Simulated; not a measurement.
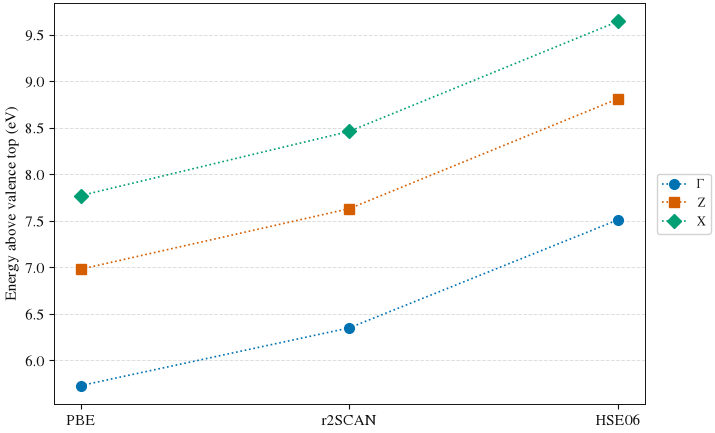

Lowest conduction level at each named k point, counted from the valence-band top at Γ, by several methods on one cell of SiO2, space group P4_32_12, 12 atoms in the cell, relaxed with r2SCAN; a = 4.979 Å, c = 6.915 Å (tetragonal axes). All runs are without spin-orbit coupling and carry no moments. The cell is at 5 GPa in PBE.

| method | program | Γ (eV) | Z (eV) | X (eV) |
| --- | --- | --- | --- | --- |
| PBE | unnamed code | 5.73 | 6.98 | 7.77 |
| r2SCAN | unnamed code | 6.35 | 7.63 | 8.46 |
| HSE06 | unnamed code | 7.51 | 8.81 | 9.64 |

Question: One method is left out: PBE0. Predict its row. It was run as: PBE0, built-in PAW set, 4×4×2 k mesh, 420 eV cutoff, fixed occupations.

Answer: PBE0 keeps the long-range exact exchange that HSE06 screens off, so it lies above HSE06, here by 0.77 eV at Γ. PBE0 gives 8.28 eV at Γ, 9.59 eV at Z and 10.42 eV at X, which is +2.55 eV from PBE at Γ.

Question: Does PBE0 shift these levels rigidly from PBE?

Answer: The shifts are +2.55 eV at Γ, +2.61 eV at Z and +2.65 eV at X, and at points that aren't plotted +2.77 eV (R), +2.67 eV (M) and +2.70 eV (A): over the named points that both runs hold, a spread of 0.22 eV on a mean of 2.66 eV, so one shift describes them only roughly.

Question: How do the methods rank at Γ?

Answer: From low to high: PBE 5.73, r2SCAN 6.35, HSE06 7.51, PBE0 8.28 eV.

Settings. PBE: built-in PAW set, 6×6×4 k mesh, 420 eV cutoff, Fermi-Dirac smearing of 0.02 eV. r2SCAN: built-in PAW set, 6×6×4 k mesh, 500 eV cutoff, fixed occupations. HSE06: built-in PAW set, 4×4×2 k mesh, 420 eV cutoff, fixed occupations.

The usual form of SiO2 is α-quartz. r2SCAN, HSE06 and PBE0: the PAW data sets were made with another functional. LDA, GGA and most meta-GGA functionals understate gaps. HSE06 and PBE0: the k mesh is coarse, so the values aren't converged, least of all with exact exchange.

Wall time of the runs with 12 atoms in the input: PBE band structure, 2.4 s; r2SCAN single point, 4.1 s; HSE06 single point, 24 s; PBE0 single point, 30 s. They ran on one NVIDIA H100 GPU, with 2 threads of AMD EPYC 7R13 (Zen 3). Each time covers all that its run computed. The hosts were shared with other jobs. The program was a development build.
